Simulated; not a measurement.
FeNi: several calculations on one system

## 1. Relaxation

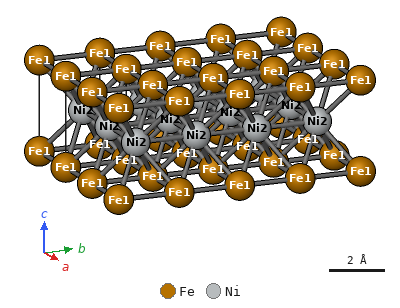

Crystalline FeNi (set up in P4/mmm), before the relaxation. A ball-and-stick model of the cell of the calculation, repeated 3 × 4 × 1 with one cell outlined, seen slightly off an axis.

Case: relaxed at 25 GPa.

Theory: DFT PBE, scalar-relativistic, plane waves, PAW.

Input
```yaml
crystal:
  lattice:
    - [2.4167280692, 0.0, 0.0]
    - [0.0, 2.4167280692, 0.0]
    - [0.0, 0.0, 3.463657883]
  atoms:
    - { symbol: Fe, position: [0.0, 0.0, 0.0], spin: 2.79 }
    - { symbol: Ni, position: [0.5, 0.5, 0.5], spin: 0.75 }
basis:
  ecutwfc: 420
kpoints:
  mp_grid: { grid: [16, 16, 12] }
hamiltonian:
  xc: pbe
scf:
  occupations: { method: gaussian, width: 0.1 }
output:
  forces: true
  stress: true
  eigenvalues: true
  populations: true
magnetization:
  spin_polarized: true
relax:
  adjacent_minimum: "off"
  f_tol: 0.008
  max_steps: 50
  cell: { stress_tol: 0.08, p_target: 25.0 }
```

Predict the outcome.

The atoms keep their places relative to the cell (all moves are under 0.005 Å). The volume changes by +0.5 %, with a = b 2.417 → 2.416 Å (0.0 %), c 3.464 → 3.481 Å (+0.5 %). Some distances before and after: Fe1–Ni2 2.433 → 2.439 Å. The space group stays P4/mmm (No. 123). The energy falls by 7.4 meV per atom in 3 accepted moves (4 points after the start). With the target pressure of 25 GPa, the enthalpy E + pV changes by −0.3 meV per atom. All forces vanish by symmetry, so only the cell relaxes. The pressure goes from 26.39 to 24.99 GPa. At 1 point the geometry stayed and the basis and grid were re-selected for the new cell (energy shift of less than 0.05 meV per atom at most each time). The run took of the order of 2.4 core-minutes on a shared host.

## 2. Relaxation

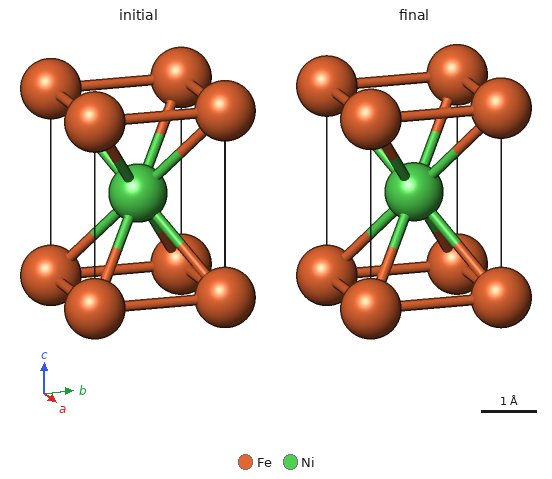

The structure of a crystal of FeNi (set up in P4/mmm) before (left) and after (right) a relaxation, at one scale.

A ball-and-stick model of the cell of the calculation, seen slightly off an axis.

All numbers below come from DFT PBE, scalar-relativistic, plane waves, PAW. Settings: plane-wave cutoff 420 eV; k-point mesh 16 × 16 × 12; occupations gaussian; smearing width 0.1 eV; collinear spin; cell and atoms relaxed; force threshold 0.005 eV/Å; at most 80 steps.

**What changed between the two?**

The energy falls by 2.3 meV per atom in 4 accepted moves (5 points after the start). All forces vanish by symmetry, so only the cell relaxes. The pressure goes from 3.11 to 0.00 GPa. The SCF was repeated once at an unchanged geometry on a basis and grid sized afresh for the cell, which shifted the energy by 0.1 meV per atom at most. No atom moves by more than 0.005 Å relative to the cell. Cell: a = b 2.512 → 2.514 Å (+0.1 %), c 3.531 → 3.580 Å (+1.4 %). Volume +1.6 %. Near-neighbour distances that change, for instance: Fe–Ni 2.504 → 2.523 Å. The space group stays P4/mmm (No. 123). The run took about 2.9 core-minutes on a shared host.

## 3. Series

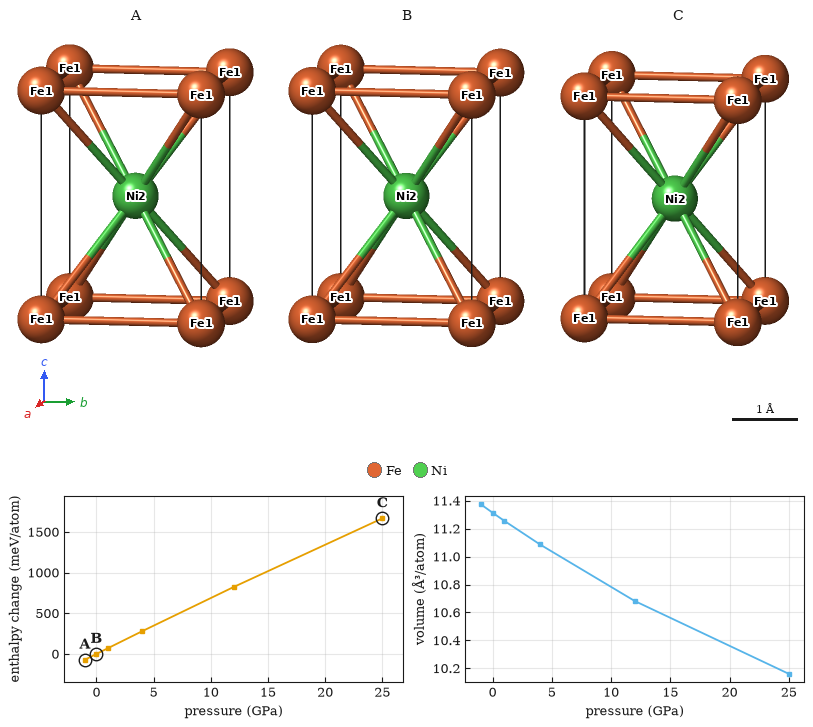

Members of a series of calculations on a crystal of FeNi (set up in P4/mmm), marked on the first curve. A ball-and-stick model of the cell of the calculation, seen slightly off an axis.

Method: DFT PBE, scalar-relativistic, plane waves, PAW. Set-up: plane-wave cutoff 420 eV; k-point mesh 16 × 16 × 12; occupations gaussian; smearing width 0.1 eV; collinear spin.

Question: How does the crystal respond to pressure?

Answer: The structure is relaxed at several pressures. A (pressure −1.0 GPa): enthalpy change −70.8 meV/atom, volume 11.37 Å³ per atom. B (pressure 0.0 GPa): enthalpy change 0.0 meV/atom, volume 11.31 Å³ per atom. C (pressure 25.0 GPa): enthalpy change 1667 meV/atom, volume 10.16 Å³ per atom. The rest compares A with C. The drawn cell changes as follows: a = b 2.519 → 2.416 Å (−4.1 %), c 3.586 → 3.481 Å (−2.9 %); the volume changes by −10.7 %. Among the bonded contacts that change: Fe–Fe 2.519 → 2.416 Å, Ni–Ni 2.519 → 2.416 Å, Fe–Ni 2.527 → 2.439 Å.
